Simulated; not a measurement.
ZrO₂ (slab)

Input file:

```
crystal:
  lattice:
    - [3.6174143208, 0.0, 0.0]
    - [-1.8087071604, 3.1327726978, 0.0]
    - [0.0, 0.0, 25.3376224866]
  atoms:
    - { symbol: O, position: [0.0, 0.0, 0.2960025158] }
    - { symbol: Zr, position: [0.6666666667, 0.3333333333, 0.3251450135] }
    - { symbol: O, position: [0.3333333333, 0.6666666667, 0.3542875113] }
    - { symbol: O, position: [0.6666666667, 0.3333333333, 0.4125725068] }
    - { symbol: Zr, position: [0.3333333333, 0.6666666667, 0.4417150045] }
    - { symbol: O, position: [0.0, 0.0, 0.4708575023] }
    - { symbol: O, position: [0.3333333333, 0.6666666667, 0.5291424977] }
    - { symbol: Zr, position: [0.0, 0.0, 0.5582849955] }
    - { symbol: O, position: [0.6666666667, 0.3333333333, 0.5874274932] }
    - { symbol: O, position: [0.0, 0.0, 0.6457124887] }
    - { symbol: Zr, position: [0.6666666667, 0.3333333333, 0.6748549865] }
    - { symbol: O, position: [0.3333333333, 0.6666666667, 0.7039974842] }
basis:
  ecutwfc: 420
kpoints:
  mp_grid: { grid: [9, 9, 1] }
hamiltonian:
  xc: pbe
scf:
  occupations: { method: gaussian, width: 0.05 }
output:
  forces: true
  stress: true
  eigenvalues: true
  write_density: true
  write_potential: true
  elf: true
  volumetric_format: npy
efield:
  axis: 3
  dipole_correction: true
  ramp_width: 0.04
```

Command:

```sh
dft run input.yaml --threads 1 --pin off --max-ram 2560MiB --backend cpu --events-out ev --progress --plain --runs-dir out
```

Not relaxed (largest force 0.9 eV/Å).

Theory: DFT PBE, scalar-relativistic, plane waves, PAW.

The density is the valence pseudo-density of a PAW calculation; it isn't the true density close to the nuclei.

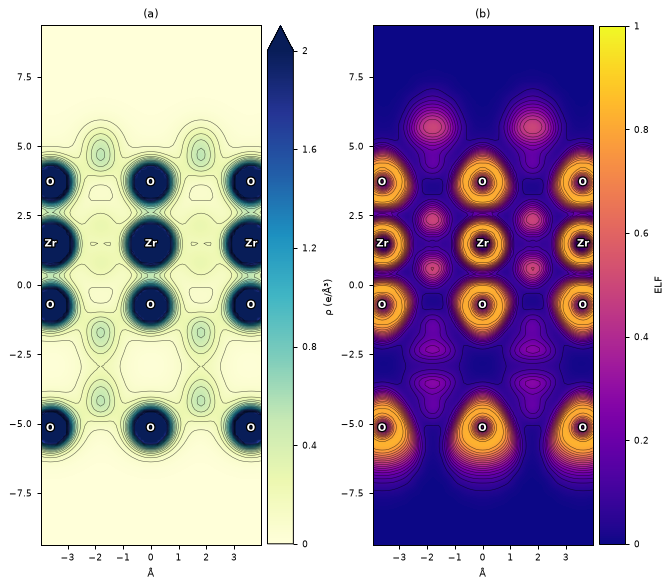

Figure 1. (a) valence pseudo-density; (b) ELF on the (010) plane of the calculation cell, a cut from vacuum to vacuum.

Read the bonding off the picture.

- The section cuts through O and Zr sites.
- Zr–O (2.22 Å): the density is about 0.51 e/Å³ at the midpoint; the ELF peaks at about 0.85 in the valence shell of O, 0.6 Å from its nucleus, and drops to about 0.15 between the two atoms; no localised pair shows between them.
- The density dies away to nearly zero in the vacuum.
- The features right at Zr lie inside the PAW spheres, where the map follows smoothed inner orbitals and isn't to be read closely.

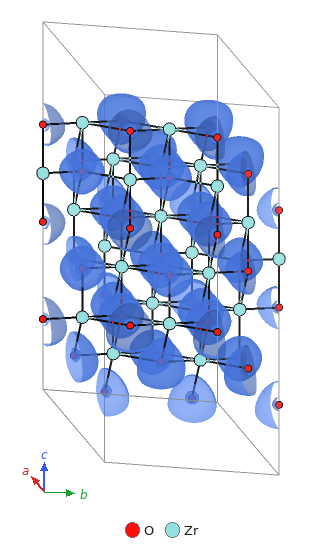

Figure 2. Isosurface of the electron localisation function at 0.6 (blue), seen at an oblique angle. Only the valence region is drawn (cores and ρ < 0.01 e/Å³ removed). Sticks mark near contacts.

Describe the localisation domains.

At this value the surface marks out eight regions wrapped around O (the valence shell of each), counted in one cell of 12 atoms. Counts are for one cell; the picture repeats the cell along the surface.

Does the calculation make it a metal, or give it a gap?

It is gapped, with a Kohn–Sham gap of 3.5 eV at the computed k-points, an upper bound to the gap of this method.

Time and hardware: the PBE single point behind this (12 atoms in its input) needed 25 s of wall time on one thread of Intel Xeon Platinum 8488C (Sapphire Rapids), with a peak memory of 0.55 GiB. The host was shared with other jobs. The program was a development build.
